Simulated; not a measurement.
System: KZnF₃.

Space group Pm-3m; the calculation finds a residual pressure of about 5 GPa at this fixed cell.

```yaml
crystal:
  lattice:
    - [4.05000, 0.00000, 0.00000]
    - [0.00000, 4.05000, 0.00000]
    - [0.00000, 0.00000, 4.05000]
  atoms:
    - { symbol: K, position: [0.00000, 0.00000, 0.00000] }
    - { symbol: Zn, position: [0.50000, 0.50000, 0.50000] }
    - { symbol: F, position: [0.50000, 0.50000, 0.00000] }
    - { symbol: F, position: [0.00000, 0.50000, 0.50000] }
    - { symbol: F, position: [0.50000, 0.00000, 0.50000] }
```

Theory: DFT PBE, scalar-relativistic, plane waves, PAW.

Which states lie at the band edges, or at the Fermi level if it is a metal?

It is gapped, with a Kohn–Sham gap of 3.9 eV on the k-point mesh. The top of the valence band: F 2p (60 %) and Zn 3d (40 %) by Löwdin projection on a minimal orbital set; in space F about 55 %, Zn about 45 % and K little. The bottom of the conduction band: Zn 4s (45 %), K 4s (30 %) and F 2s (20 %) by Löwdin projection on a minimal orbital set; in space F about 60 %, Zn about 30 % and K about 10 %. The two measures disagree here: the projection uses a minimal set of atomic orbitals, while the spatial cells share out diffuse density by volume.

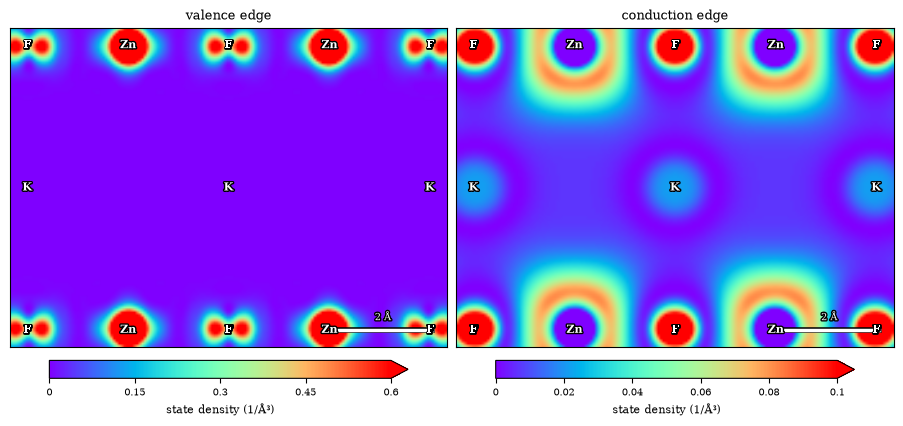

Computed densities of these states (windows −0.6 to 0.0 eV and +3.8 to +4.5 eV about the valence-band maximum) on the (101̄) plane of the conventional cell.

Core electrons are frozen (PAW), so the fields are smoothed inside the atomic spheres.

Run times: of two timed runs behind this (inputs of 5 atoms), the shorter took 1.3 s of wall time and the longer 17 s, on 2 threads of Intel Xeon at 2.7 GHz. Launch command: `dft run input.yaml --threads 2 --pin off --max-ram 4096MiB --backend cpu --events-out ev --progress --plain --runs-dir out`. The hosts were shared, so the times are rough. The program was a development build.
